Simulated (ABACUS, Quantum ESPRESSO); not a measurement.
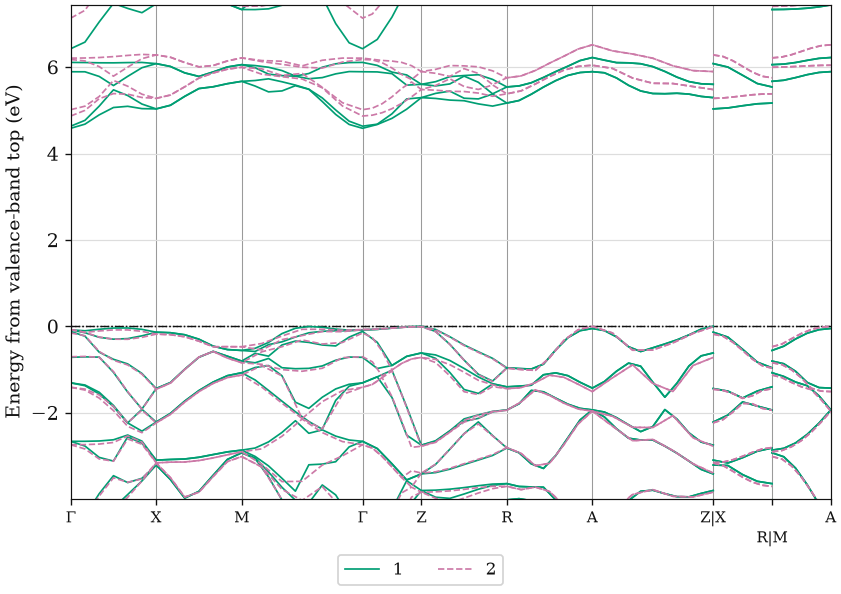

Band structures of HfO$_{2}$, space group P4_2/nmc (No. 137), 6 atoms in the cell (a = 3.558 Å, c = 5.172 Å (tetragonal axes)), by two methods on the same cell. Each is counted from its own valence-band top.

Question: Which curve is which? The methods: r2SCAN (ABACUS), LDA (Quantum ESPRESSO).

Answer: 1 is LDA (Quantum ESPRESSO); 2 is r2SCAN (ABACUS). LDA (Quantum ESPRESSO) gives a gap of 4.58 eV along the path and r2SCAN (ABACUS) gives a gap of 4.87 eV along the path.

Settings. LDA (Quantum ESPRESSO): GBRV 1.5 LDA, no spin polarisation, no spin-orbit coupling, 8×8×5 k mesh, 612 eV cutoff, Fermi-Dirac smearing of 0.05 eV (Quantum ESPRESSO). r2SCAN (ABACUS): SG15 ONCV 1.2 PBE, no spin polarisation, no spin-orbit coupling, 1320 eV cutoff, Fermi-Dirac smearing of 0.05 eV (ABACUS).

Bands are joined in order of energy. The two runs differ in program as well. Spin-orbit coupling is left out, which matters for Hf. LDA, GGA and most meta-GGA functionals understate gaps. The usual form of HfO2 is monoclinic. r2SCAN (ABACUS): the density is read from an earlier self-consistent run, whose mesh may be coarse. r2SCAN (ABACUS): the potentials were made for another functional. The cell is at −6 GPa in LDA.

Wall times with 6 atoms in the input: LDA band structure in Quantum ESPRESSO, 89 s on 2 MPI ranks of Arm Neoverse V1. Each time covers all that its run computed. The hosts were shared with other jobs, which can slow a run. Quantum ESPRESSO was version 7.5.
